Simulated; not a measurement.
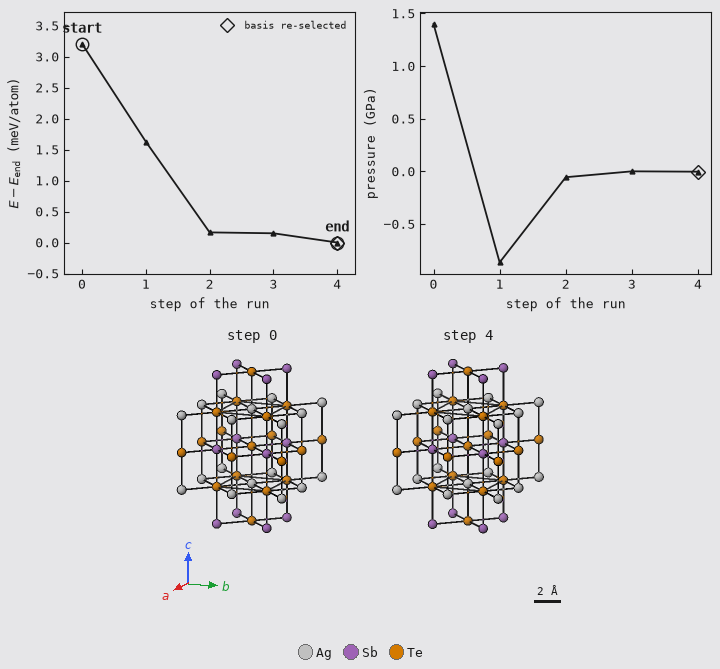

First and last geometry of a relaxation of a crystal of AgSbTe2 (set up in P4/mmm), with the history of the run. A ball-and-stick model of the cell of the calculation, seen slightly off an axis.

Method: DFT PBE, scalar-relativistic, plane waves, PAW.

Input
```yaml
crystal:
  lattice:
    - [4.2898, 0.0, 0.0]
    - [0.0, 4.2898, 0.0]
    - [0.0, 0.0, 6.0667]
  atoms:
    - { symbol: Ag, position: [0.5, 0.5, 0.0] }
    - { symbol: Sb, position: [0.0, 0.0, 0.5] }
    - { symbol: Te, position: [0.0, 0.0, 0.0] }
    - { symbol: Te, position: [0.5, 0.5, 0.5] }
basis:
  ecutwfc: 420
kpoints:
  mp_grid: { grid: [10, 10, 8] }
hamiltonian:
  xc: pbe
scf:
  occupations: { method: gaussian, width: 0.1 }
output:
  forces: true
  stress: true
  eigenvalues: true
relax:
  adjacent_minimum: "off"
  f_tol: 0.005
  max_steps: 80
  cell: { stress_tol: 0.05 }
```

Did the run converge, and what did it change?

Answer. It converged. No atom moves by more than 0.005 Å relative to the cell. The drawn cell changes as follows: a = b 4.290 → 4.334 Å (+1.0 %), c 6.067 → 6.096 Å (+0.5 %); the volume changes by +2.5 %. Among the contacts that change: Ag1–Te3 3.033 → 3.064 Å, Sb2–Te4 3.033 → 3.064 Å, Ag1–Te4 3.033 → 3.048 Å, Sb2–Te3 3.033 → 3.048 Å. The space group stays P4/mmm (No. 123). The energy falls by 3.2 meV per atom in 3 accepted moves (4 points after the start). All forces vanish by symmetry, so only the cell relaxes. Pressure: 1.40 GPa at the start and 0.00 GPa at the end. The SCF was repeated once at an unchanged geometry on a basis and grid sized afresh for the cell, which shifted the energy by 0.1 meV per atom at most. The run took of the order of 2.4 core-minutes on a shared host.
